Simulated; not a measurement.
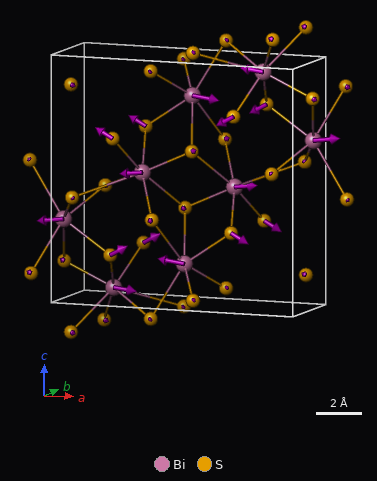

A relaxation of solid Bi2S3 (built on the database structure type). The starting structure is drawn; purple arrows show the displacements (the part carried along by the change of the cell is left out), 10 times their true length.

The picture is a ball-and-stick view of the cell of the calculation, seen slightly off an axis.

Level of theory: DFT, PBE-D3(BJ), plane waves, PAW.

Input
```yaml
crystal:
  lattice:
    - [11.5935907458, 0.0, 0.0]
    - [0.0, 3.99779374, 0.0]
    - [0.0, 0.0, 11.1606176657]
  atoms:
    - { symbol: Bi, position: [0.01755372, 0.25, 0.32634412] }
    - { symbol: Bi, position: [0.98244628, 0.75, 0.67365588] }
    - { symbol: Bi, position: [0.48244628, 0.75, 0.82634412] }
    - { symbol: Bi, position: [0.51755372, 0.25, 0.17365588] }
    - { symbol: Bi, position: [0.1564718, 0.75, 0.03264083] }
    - { symbol: Bi, position: [0.8435282, 0.25, 0.96735917] }
    - { symbol: Bi, position: [0.3435282, 0.25, 0.53264083] }
    - { symbol: Bi, position: [0.6564718, 0.75, 0.46735917] }
    - { symbol: S, position: [0.45179186, 0.75, 0.37124976] }
    - { symbol: S, position: [0.54820814, 0.25, 0.62875024] }
    - { symbol: S, position: [0.04820814, 0.25, 0.87124976] }
    - { symbol: S, position: [0.95179186, 0.75, 0.12875024] }
    - { symbol: S, position: [0.12159663, 0.75, 0.44355234] }
    - { symbol: S, position: [0.87840338, 0.25, 0.55644766] }
    - { symbol: S, position: [0.37840338, 0.25, 0.94355234] }
    - { symbol: S, position: [0.62159662, 0.75, 0.05644766] }
    - { symbol: S, position: [0.71064012, 0.25, 0.30865754] }
    - { symbol: S, position: [0.28935987, 0.75, 0.69134246] }
    - { symbol: S, position: [0.78935988, 0.75, 0.80865754] }
    - { symbol: S, position: [0.21064013, 0.25, 0.19134246] }
kpoints:
  mp_grid: { grid: [2, 6, 2] }
hamiltonian:
  xc: pbe
  dispersion: d3bj
scf:
  occupations: { method: fermi_dirac, width: 0.02 }
relax:
  f_tol: 0.005
  cell: {}
```

Q: What happened in the run?

A: The largest moves relative to the cell, 0.13 Å, are those of Bi1, Bi2, Bi3 and Bi4. Bi4 goes roughly along −a. By element the largest moves are Bi 0.13 Å, S 0.10 Å. The drawn cell changes as follows: a 11.594 → 11.147 Å (−3.9 %), b 3.998 → 3.978 Å (−0.5 %), c 11.161 → 10.961 Å (−1.8 %); the volume changes by −6.0 %. Near-neighbour distances that change, for instance: Bi1–S17 3.564 → 3.212 Å, Bi5–S15 3.407 → 3.229 Å, Bi1–S14 3.033 → 2.923 Å, Bi1–S12 3.072 → 2.988 Å. Bond angles that change, for instance: S14–Bi1–S20 156.1° → 150.2°, S13–Bi1–S20 84.2° → 80.3°, S12–Bi1–S14 118.4° → 121.5°. The space group stays Pnma (No. 62). After 6 accepted moves (8 points after the start) the energy has fallen by 11.3 meV per atom. The largest force component goes from 0.14 to 0.0034 eV/Å. The pressure goes from −1.04 to 0.00 GPa. The line search rejected the trial step at point 1 of the run, counted from 0. The SCF was repeated once at an unchanged geometry on a basis and grid sized afresh for the cell, which shifted the energy by 0.2 meV per atom at most. The run took 11 s on 1 × NVIDIA H100 80GB HBM3 with 4 threads of AMD EPYC 7R13 Processor (Zen 3), with other jobs on the host, peak memory 1.5 GiB.
